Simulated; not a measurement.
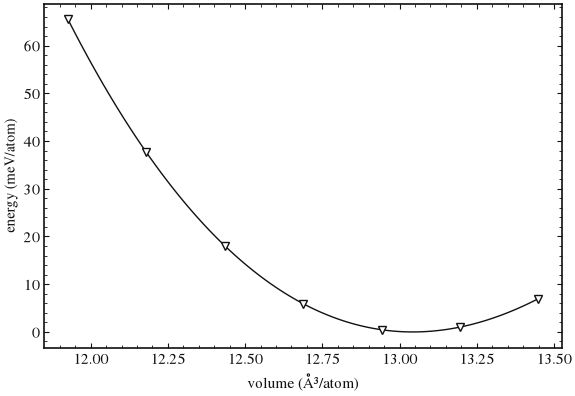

The picture above shows the energy against volume.

Method: all-electron LAPW DFT, no spin polarisation; energies at scaled volumes of the given cell, shape and fractions fixed, counted from the fit's minimum, third-order Birch-Murnaghan fit. Level: PBE.

**For which of these solids was it computed?**
A. KTaO₃, Pm-3m (No. 221)
B. HfOs, Pm-3m (No. 221)
C. TiPbO₃, Pm-3m (No. 221)
D. CaSe, Fm-3m (No. 225)

A, KTaO₃: energy from 0.46 meV/atom to 65.47 meV/atom, V0 13.04 Å³/atom, B0 187 GPa. The others give: HfOs, energy from 0.01 meV/atom to 84.16 meV/atom, V0 17.33 Å³/atom, B0 222 GPa; CaSe, energy from 0.05 meV/atom to 30.34 meV/atom, V0 26.44 Å³/atom, B0 47.9 GPa; TiPbO₃, energy from 0.02 meV/atom to 25.45 meV/atom, V0 12.48 Å³/atom, B0 173 GPa.

For TiPbO₃, limits of the calculation: spin-orbit coupling left out, heavy elements.

Run times: 4 timed runs behind this (PBE equation of state; inputs of 2 to 5 atoms) needed 60 s to 3.8 min of wall time each, on 1 to 4 threads of various Arm Neoverse and Intel Xeon processors. The hosts were shared, and the program was a development build.
